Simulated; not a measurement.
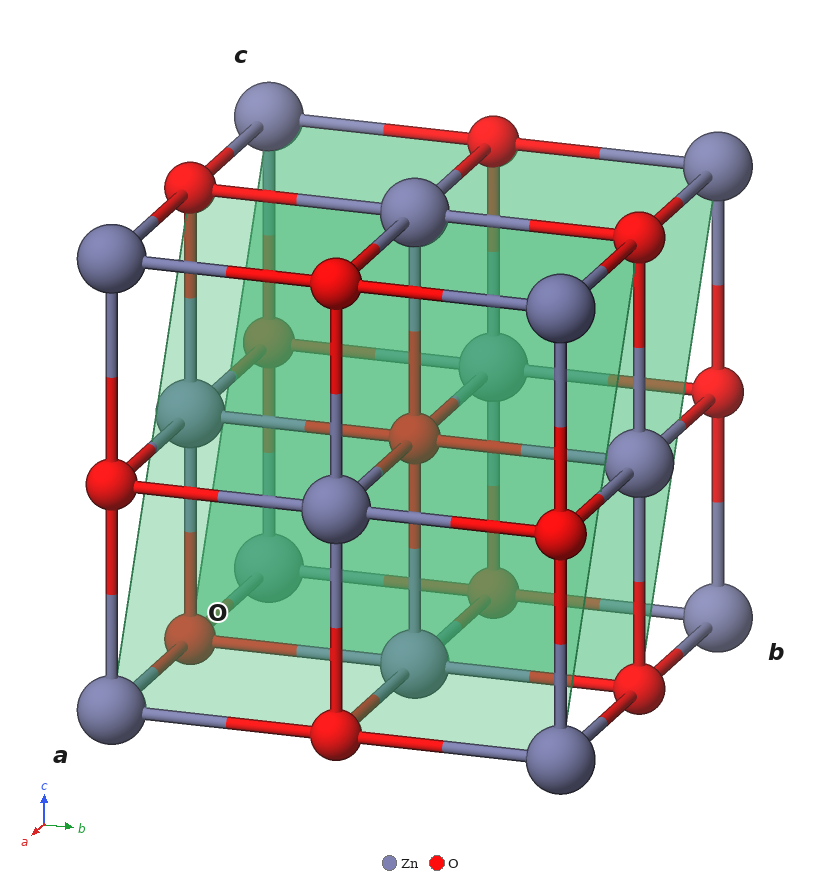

For ZnO, the input geometry of an electronic-structure calculation (not necessarily at equilibrium): every member of one family of equally spaced planes, hx + ky + lz = a whole number, that cuts the unit cell is shaded (one member passes through the origin O, touching the cell only at an edge or corner). Geometry calculated from the standardised cell; symmetry tolerance 0.002 Å.

a = 4.339 Å, b = 4.339 Å, c = 4.339 Å, α = 90.00°, β = 90.00°, γ = 90.00°.

**Index the planes.**

(2 0 1); the opposite sign names the same planes. The member next to the origin meets the axes a at 1/2, b never, c at 1.

**What is the spacing?**

d = 1.940 Å.

**Which atoms of the cell lie in these planes (within 0.03 Å)?**

2 of the 4 Zn, 2 of the 4 O.

Run time: the LDA single point behind this (2 atoms in its input) took 1.3 s of wall time on one thread (processor not recorded). The program was a development build.
